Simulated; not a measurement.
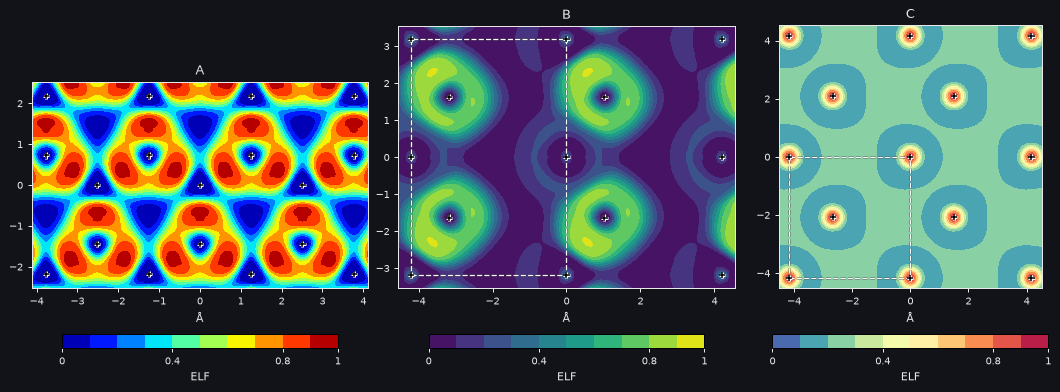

The electron localisation function of 3 systems, each on a plane through atoms (crosses mark nuclei in the plane).

Level of theory: DFT PBE, scalar-relativistic, plane waves, PAW.

System 1: AlGa$_{3}$N$_{4}$, the (110) plane of the conventional cell. Space group P-42m; a point of a scan over the structure, not its minimum; a structure from a database of computed crystals, not necessarily the ambient phase; changed on purpose from its base cell (mode 4 frozen in at +0.000 Å, normal strain along x -0.0700); computed pressure about 15 GPa in this cell; PAW files of the earlier set (soft_1).

```yaml
crystal:
  lattice:
    - [0.00000, 0.00000, -4.51144]
    - [0.00000, 4.51144, 0.00000]
    - [4.19564, 0.00000, 0.00000]
  atoms:
    - { symbol: Al, position: [0.00000, 0.00000, 0.00000] }
    - { symbol: Ga, position: [0.00000, 0.50000, 0.50000] }
    - { symbol: Ga, position: [0.50000, 0.00000, 0.50000] }
    - { symbol: Ga, position: [0.50000, 0.50000, 0.00000] }
    - { symbol: N, position: [0.75578, 0.75578, 0.75578] }
    - { symbol: N, position: [0.24422, 0.24422, 0.75578] }
    - { symbol: N, position: [0.24422, 0.75578, 0.24422] }
    - { symbol: N, position: [0.75578, 0.24422, 0.24422] }
```

System 2: Cu, the (100) plane of the conventional cell. Space group Cmcm; a point of a scan over the structure, not its minimum; a structure from a database of computed crystals, not necessarily the ambient phase; computed without spin polarisation; PAW files of the earlier set (soft_1).

```yaml
crystal:
  lattice:
    - [0.00000, 0.00000, 2.76396]
    - [-2.94652, 2.94652, 0.00000]
    - [-2.94652, -2.94652, 0.00000]
  atoms:
    - { symbol: Cu, position: [0.00000, 0.32039, 0.75000] }
    - { symbol: Cu, position: [0.50000, 0.82039, 0.75000] }
    - { symbol: Cu, position: [0.00000, 0.67961, 0.25000] }
    - { symbol: Cu, position: [0.50000, 0.17961, 0.25000] }
```

System 3: BN, the (001) plane of the conventional cell. Space group Pmn2₁; a point of a scan over the structure, not its minimum; not relaxed (largest force 1.6 eV/Å); PAW files of the earlier set (soft_1).

```
CELL_PARAMETERS angstrom
2.51162 0.00000 0.00000
0.00000 4.35025 0.00000
0.00000 0.00000 8.42037
ATOMIC_POSITIONS crystal
B 0.00000 0.08333 0.23969
B 0.50000 0.58333 0.25233
B 0.50000 0.91667 0.73969
B 0.00000 0.41667 0.75233
N 0.00000 0.08333 0.75471
N 0.50000 0.58333 0.75145
N 0.50000 0.91667 0.25471
N 0.00000 0.41667 0.25145
```

Which map belongs to which system?

Panel A is system 3, BN: the plane holds B and N. B–N (1.46 Å): the ELF peaks at about 0.95 between the atoms: a shared but strongly polarised pair. Panel B is system 1, AlGa$_{3}$N$_{4}$: the plane holds Al, Ga and N. Al–N (1.86 Å): the ELF peaks at about 0.90 between the atoms: a polar covalent bond. Panel C is system 2, Cu: the plane holds Cu. Cu–Cu (2.57 Å): the ELF is about 0.20 at the midpoint; no shared electron pair shows on this line.

Run times: 3 timed runs behind this (PBE single point; inputs of 2 to 8 atoms) needed 27 to 40 s of wall time each, on 2 threads of Arm Neoverse N1. Launch command: `dft run input.yaml --threads 2 --pin off --max-ram 4096MiB --backend cpu --events-out ev --progress --plain --runs-dir out`. The hosts were shared, and the program was a development build.
